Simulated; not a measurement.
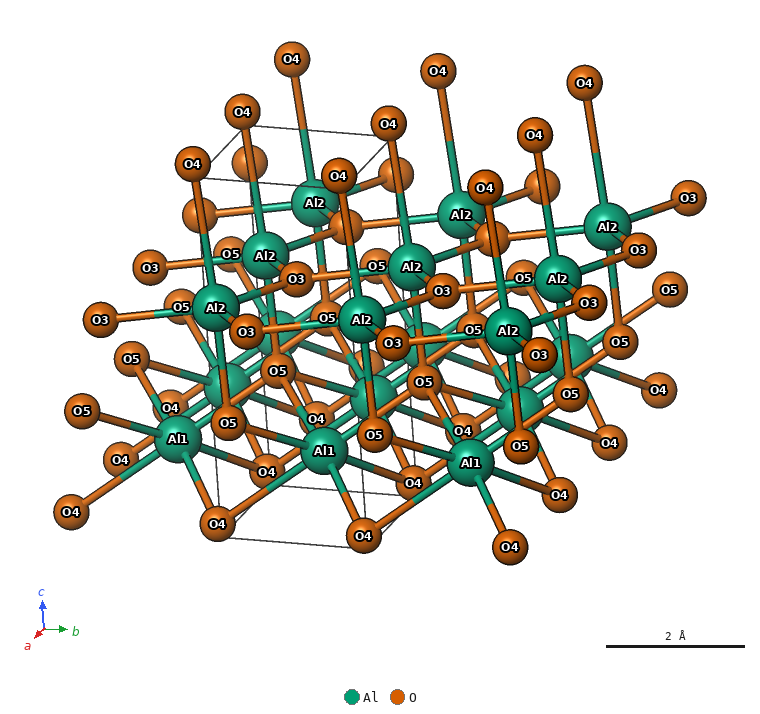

Figure 1. The input geometry of run A (ball-and-stick view of the reduced cell, repeated 3 × 3 × 1, seen slightly off an axis; bonded neighbours outside the cell are drawn too; atoms are numbered from 1 in the order of the input). An atom can appear more than once, as a periodic image.

**Mending a geometry relaxation on Al₂O₃**

System: Al₂O₃ (5 atoms in the cell).
Method of run A: DFT r2SCAN, scalar-relativistic, plane waves, PAW, no spin polarisation.

The structure derives from a Materials Project entry. The run did not end well. Text and figures count atoms from 1; the logs count them from 0 in places.

### Input, run A
```yaml
crystal:
  lattice:
    - [1.500843248, 0.8665122532, 5.76671378]
    - [-1.500843248, 0.8665122532, 5.76671378]
    - [0.0, -1.7330245065, 5.76671378]
  atoms:
    - { symbol: Al, position: [0.8148179958, 0.8293664092, 0.808082168] }
    - { symbol: Al, position: [0.3134694777, 0.2734290809, 0.3179462095] }
    - { symbol: O, position: [0.9893619534, 0.9172359114, 0.9902907656] }
    - { symbol: O, position: [0.4485264718, 0.3908686725, 0.4424316441] }
    - { symbol: O, position: [0.2448715624, 0.135162278, 0.2209889597] }
basis:
  ecutwfc: 500
kpoints:
  mp_grid: { grid: [6, 6, 6] }
hamiltonian:
  xc: r2scan
scf:
  occupations: { method: gaussian, width: 0.02 }
output:
  forces: true
  stress: true
  eigenvalues: true
relax:
  adjacent_minimum: "off"
  f_tol: 0.005
  max_steps: 3
  cell: { stress_tol: 0.05 }
```

Launched with:
```bash
dft run input.yaml --threads 1 --pin off --max-ram 2560MiB --backend cpu --events-out ev --progress --plain --runs-dir out
```

Hardware: 1 thread of Intel Xeon (Granite Rapids), 32 GiB of memory available, shared host.

### Output, shortened to warnings, some set-up lines, iterations and results (run A)
```
Error: variable-cell relaxation did not converge after 3 steps: max|allowed force component| = 4.04e-1 eV/Å (threshold 5.0e-3), largest principal stress residual = 2.52e0 GPa on the free part of the cell (threshold 5.0e-2). Raise `relax.max_steps` over both its present limit and 3, loosen the thresholds, or start from a cell closer to the target (`relax.cell.p_target` or …
Basis set: ecut = 500 eV, 1167 PW (Γ), FFT grids on a1−a3, a2−a3, a3, exchange–correlation on 96×96×180 points (64 copies of the dense FFT grid, shifted against one another)
Symmetry: 1 space group operations
k-points: 112 of 216 (time reversal used)
Initial density: superposition of atomic densities (neutral atoms: chi_scale 0, normalization atom), corrected by the library's trained network
[...]
SCF iter   1: F=—  HF=-2793.796996 eV  |F-HF|=—  |Δ(HF+E_count)|=         —  Δρ=9.30e-3  dr2=4.36e-2  dr2_τ=3.51e-1  ethr=1.77e-3  ⟨swp⟩=6.4  Hψ=11472  notcnv=0
SCF iter   2: F=—  HF=-2794.029022 eV  |F-HF|=—  |Δ(HF+E_count)|=   2.32e-1  Δρ=6.02e-3  dr2=6.81e-3  dr2_τ=1.56e-3  ethr=1.82e-4  ⟨swp⟩=3.0  Hψ=5020  notcnv=0  defer=112
SCF iter   3: F=—  HF=-2794.028592 eV  |F-HF|=—  |Δ(HF+E_count)|=   4.31e-4  Δρ=2.59e-3  dr2=1.64e-3  dr2_τ=2.35e-4  ethr=2.84e-5  ⟨swp⟩=2.4  Hψ=3278  notcnv=0  defer=112
SCF iter   4: F=—  HF=-2794.028410 eV  |F-HF|=—  |Δ(HF+E_count)|=   1.82e-4  Δρ=1.00e-3  dr2=3.56e-4  dr2_τ=6.48e-5  ethr=6.84e-6  ⟨swp⟩=2.3  Hψ=3367  notcnv=0  defer=112
SCF iter   5: F=—  HF=-2794.028325 eV  |F-HF|=—  |Δ(HF+E_count)|=   8.47e-5  Δρ=1.32e-4  dr2=4.19e-6  dr2_τ=6.11e-7  ethr=1.48e-6  ⟨swp⟩=2.9  Hψ=3046  notcnv=0  defer=112
[... 20 lines ...]
SCF iter   8: F=—  HF=-2794.770342 eV  |F-HF|=—  |Δ(HF+E_count)|=   3.42e-8  Δρ=7.57e-6  dr2=1.28e-8  dr2_τ=2.45e-9  ethr=3.93e-10  ⟨swp⟩=2.0  Hψ=2933  notcnv=0  defer=5
SCF iter   9: F=—  HF=-2794.770342 eV  |F-HF|=—  |Δ(HF+E_count)|=   4.41e-9  Δρ=2.02e-6  dr2=7.58e-10  dr2_τ=2.34e-10  ethr=5.35e-11  ⟨swp⟩=2.0  Hψ=3138  notcnv=0  defer=5
SCF iter  10: F=-2794.770342 eV  HF=-2794.770342 eV  |F-HF|=5.37e-11  |Δ(HF+E_count)|=  6.20e-10  Δρ=5.18e-7  dr2=3.66e-11  dr2_τ=9.07e-12  ethr=1.00e-12  ⟨swp⟩=3.4  Hψ=8132  …
SCF 3 converged in 10 iterations: F = -2794.770342 eV  dr2 = 3.66e-11
relax step   3: F+E_penalty+E_count = -2794.77034182 eV  Δ(F+E_penalty+E_count) = -2.289e-1 eV  max|allowed force component| = 4.035e-1 eV/Å  Δτ_max = 0.1251 Å  P = +0.859 …
Step failed. What follows is not a result of the run: it is the report of the last solve that finished, which converged after 10 SCF iterations.
Free energy (F): -2794.770342 eV
Harris-Foulkes:  -2794.770342 eV  (|F-HF|=5.37e-11)
Internal energy: -2794.770342 eV  (E = F + TS)
E sigma→0 (E₀):  -2794.770342 eV
Fermi energy:    9.979620 eV
--- Per-component energies (eV) ---
  E_band       = 3.283942
  E_kinetic    = 594.562646
  E_local      = -1038.368416  (includes V_loc(G=0)·N_el)
  E_nonlocal   = 159.732545
  E_hartree    = 386.289769
  E_xc         = -299.856964
  E_vxc        = -388.416569  (∫ρ·V_xc dr)
  E_paw        = -1428.413604  (= ΣΔE_a)
  E_vpaw       = -120.474100  (= ΣTr[D̂ρ^β])
  E_aug_tail   = 0.003312  (compensation charges beyond the density's cutoff)
  E_vtau       = 23.665028  (kinetic-family band-sum trace: ∫τ·v_τ [+ j·A + Jᵃ·Aᵃ] dr)
  E_ewald      = -1168.503590
  E_core_change = -0.216039  (= ΣΔE_core)
  E_smearing   = -0.000000  (= −TS)
  E_closure    = -0.000000  (closes the sum)
  Σ components = -2794.770342   (vs F -2794.770342, Δ=0.00e0)
--- Forces (eV/Å), atoms counted from 1 ---
  atom   1  Al    -0.02426218     0.00093843     0.40336507
  atom   2  Al     0.00624714     0.01016316    -0.12174736
  atom   3  O     -0.02988553     0.00546991     0.28308316
  atom   4  O      0.06557695    -0.04340528    -0.37069385
  atom   5  O     -0.01767184     0.02683305    -0.19486320
  max |Σ_I F_I| component: 8.56e-4 eV/Å
--- Stress (GPa, compression-positive) ---
        2.292522      -0.323023       0.289126
       -0.323019       1.559680      -0.055813
        0.289124      -0.055842      -1.527432
  P = ⅓ Tr σ = 0.7749 GPa (7.749 kbar)
End of that report.
Error: variable-cell relaxation did not converge after 3 steps: max|allowed force component| = 4.04e-1 eV/Å (threshold 5.0e-3), largest principal stress residual = 2.52e0 GPa on the free part of the cell (threshold 5.0e-2). Raise `relax.max_steps` over both its present limit and 3, loosen the …
```

What should be changed in this input?

The run did not converge: “variable-cell relaxation did not converge after 3 steps: max|allowed force component| = 4.04e-1 eV/Å (threshold 5.0e-3), largest principal stress residual = 2.52e0 GPa on the free part of the cell (threshold 5.0e-2). Raise `relax.max_steps` over both its present limit and 3, loosen the thresholds, or start from a cell closer to the target (`relax.cell.p_target` or `relax.cell.sigma_target`) …” Its last values aren't those of a finished run.

A run of the same system that converges differs from this input as follows (lines with − go, lines with + come):
```diff
-  max_steps: 3
+  max_steps: 100
```

### Output, shortened to warnings, some set-up lines, iterations and results (run B)
```
Basis set: ecut = 500 eV, 1167 PW (Γ), FFT grids on a1−a3, a2−a3, a3, exchange–correlation on 96×96×180 points (64 copies of the dense FFT grid, shifted against one another)
Symmetry: 1 space group operations
k-points: 112 of 216 (time reversal used)
Initial density: superposition of atomic densities (neutral atoms: chi_scale 0, normalization atom), corrected by the library's trained network
[...]
SCF iter   1: F=—  HF=-2793.796996 eV  |F-HF|=—  |Δ(HF+E_count)|=         —  Δρ=9.30e-3  dr2=4.36e-2  dr2_τ=3.51e-1  ethr=1.77e-3  ⟨swp⟩=6.4  Hψ=11472  notcnv=0
SCF iter   2: F=—  HF=-2794.029022 eV  |F-HF|=—  |Δ(HF+E_count)|=   2.32e-1  Δρ=6.02e-3  dr2=6.81e-3  dr2_τ=1.56e-3  ethr=1.82e-4  ⟨swp⟩=3.0  Hψ=5020  notcnv=0  defer=112
SCF iter   3: F=—  HF=-2794.028592 eV  |F-HF|=—  |Δ(HF+E_count)|=   4.31e-4  Δρ=2.59e-3  dr2=1.64e-3  dr2_τ=2.35e-4  ethr=2.84e-5  ⟨swp⟩=2.4  Hψ=3278  notcnv=0  defer=112
SCF iter   4: F=—  HF=-2794.028410 eV  |F-HF|=—  |Δ(HF+E_count)|=   1.82e-4  Δρ=1.00e-3  dr2=3.56e-4  dr2_τ=6.48e-5  ethr=6.84e-6  ⟨swp⟩=2.3  Hψ=3367  notcnv=0  defer=112
SCF iter   5: F=—  HF=-2794.028325 eV  |F-HF|=—  |Δ(HF+E_count)|=   8.47e-5  Δρ=1.32e-4  dr2=4.19e-6  dr2_τ=6.11e-7  ethr=1.48e-6  ⟨swp⟩=2.9  Hψ=3046  notcnv=0  defer=112
[... 45 lines ...]
SCF iter   2: F=—  HF=-2794.780654 eV  |F-HF|=—  |Δ(HF+E_count)|=   1.13e-5  Δρ=4.39e-5  dr2=1.58e-8  dr2_τ=3.93e-7  ethr=2.64e-10  ⟨swp⟩=2.0  Hψ=3023  notcnv=0
SCF iter   3: F=—  HF=-2794.780657 eV  |F-HF|=—  |Δ(HF+E_count)|=   2.87e-6  Δρ=2.29e-6  dr2=1.63e-9  dr2_τ=3.05e-10  ethr=6.58e-11  ⟨swp⟩=2.0  Hψ=3248  notcnv=0
SCF iter   4: F=-2794.780657 eV  HF=-2794.780657 eV  |F-HF|=3.64e-12  |Δ(HF+E_count)|=  4.05e-10  Δρ=3.75e-7  dr2=2.73e-11  dr2_τ=8.54e-12  ethr=1.00e-12  ⟨swp⟩=3.4  Hψ=7929  …
SCF 7 converged in 4 iterations: F = -2794.780657 eV  dr2 = 2.73e-11
relax step   7: F+E_penalty+E_count = -2794.78065685 eV  Δ(F+E_penalty+E_count) = -4.642e-5 eV  max|allowed force component| = 5.491e-4 eV/Å  Δτ_max = 0.0000 Å  P = -0.008 …
basis re-selected at this cell: Δ(F+E_penalty+E_count) = -4.642e-5 eV, ΔP = -0.011 GPa vs the last step (what re-selecting the basis moved, of the pressure what is left beyond the Pulay correction that the steps carried, after the strain that the cell walked since its last selection, with what the …
SCF converged after 4 iterations
Free energy (F): -2794.780657 eV
Harris-Foulkes:  -2794.780657 eV  (|F-HF|=3.64e-12)
Internal energy: -2794.780657 eV  (E = F + TS)
E sigma→0 (E₀):  -2794.780657 eV
Fermi energy:    9.945282 eV
--- Per-component energies (eV) ---
  E_band       = 3.101440
  E_kinetic    = 594.253815
  E_local      = -1039.390649  (includes V_loc(G=0)·N_el)
  E_nonlocal   = 159.634863
  E_hartree    = 386.817639
  E_xc         = -299.775541
  E_vxc        = -388.316228  (∫ρ·V_xc dr)
  E_paw        = -1428.332229  (= ΣΔE_a)
  E_vpaw       = -120.383257  (= ΣTr[D̂ρ^β])
  E_aug_tail   = 0.003268  (compensation charges beyond the density's cutoff)
  E_vtau       = 23.664276  (kinetic-family band-sum trace: ∫τ·v_τ [+ j·A + Jᵃ·Aᵃ] dr)
  E_ewald      = -1167.775783
  E_core_change = -0.216039  (= ΣΔE_core)
  E_smearing   = -0.000000  (= −TS)
  E_closure    = -0.000000  (closes the sum)
  Σ components = -2794.780657   (vs F -2794.780657, Δ=0.00e0)
--- Forces (eV/Å), atoms counted from 1 ---
  atom   1  Al    -0.00006379    -0.00002523    -0.00064506
  atom   2  Al    -0.00007102    -0.00004000    -0.00025354
  atom   3  O     -0.00010654     0.00007113     0.00020894
  atom   4  O      0.00008579     0.00006553    -0.00012024
  atom   5  O      0.00015239    -0.00006306     0.00033011
  max |Σ_I F_I| component: 4.80e-4 eV/Å
--- Stress (GPa, compression-positive) ---
       -0.001526       0.001147      -0.000437
        0.001146      -0.006388      -0.000031
       -0.000437      -0.000058      -0.017016
  P = ⅓ Tr σ = -0.0083 GPa (-0.083 kbar)
--- Relaxed structure (6 steps of the walk, 6 accepted, 1 SCFs on fresh bases) ---
  F+E_penalty+E_count = -2794.78065685 eV   max|allowed force component| = 5.491e-4 eV/Å   (the final SCF, on the basis selected at the relaxed cell)
  cell:  # Å, volume = 45.1357 Å³
    - [1.5014023038632183, 0.8668513653326967, 5.780000910107486]
    - [-1.5013866607565505, 0.8668834771206434, 5.779992013687322]
    - [3.563117745632508e-5, -1.733701587481756, 5.779991464956661]
  atoms:
[...]
```

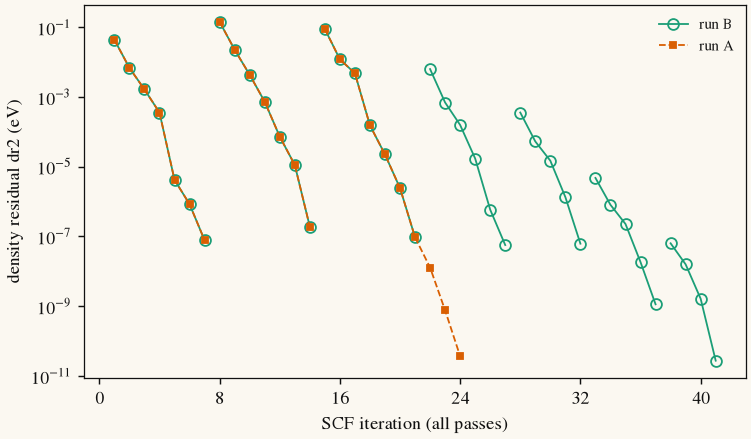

Figure 2. Convergence of the two runs: density residual dr2 against the SCF iteration. A break in a curve parts two SCF passes. Run B takes 41 iterations in all, and run A stops after 24.

### The two runs side by side

| quantity | run A | run B |
| --- | --- | --- |
| outcome | not converged | converged |
| free energy per atom (eV) | – | −558.9561 |
| gap on the mesh (eV) | – | 5.06 |
| pressure (GPa) | – | −0.01 |
| volume per atom (Å³) | – | 9.03 |
| largest force (eV/Å) | – | 0.001 |
| SCF iterations | – | 41 |
| irreducible k-points | – | 112 |
| wall time (shared host) | 37 s | 65 s |
